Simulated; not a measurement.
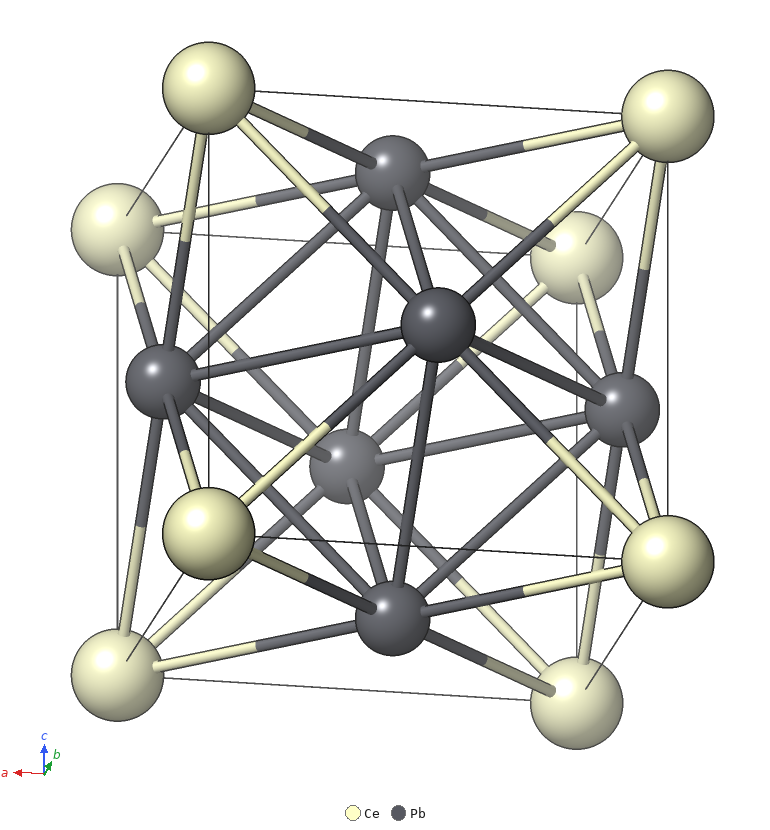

Shown here is a ball-and-stick view of the crystal, taken from a general direction. The wireframe shows the conventional unit cell.

Describe this structure.

The formula is CePb3. The symmetry is that of Pm-3m (No. 221), on a primitive cubic lattice. Among the common structure types it is Cu₃Au (L1₂) type. Atoms per cell: 4 (1 Ce, 3 Pb). Each Ce has twelve Pb in a cuboctahedral arrangement. About every Pb there are eight Pb and four Ce in a cuboctahedral arrangement. The bonds build a three-dimensional framework.

The initial geometry was a structure as deposited in the Crystallography Open Database. Earlier steps of the study may have refined or changed the cell and positions. An electronic-structure calculation with the program was run on it.

Cost: the run behind this (8 atoms in its input) took 2.9 min (wall time) on 2 threads (processor not recorded). The program was a development build.
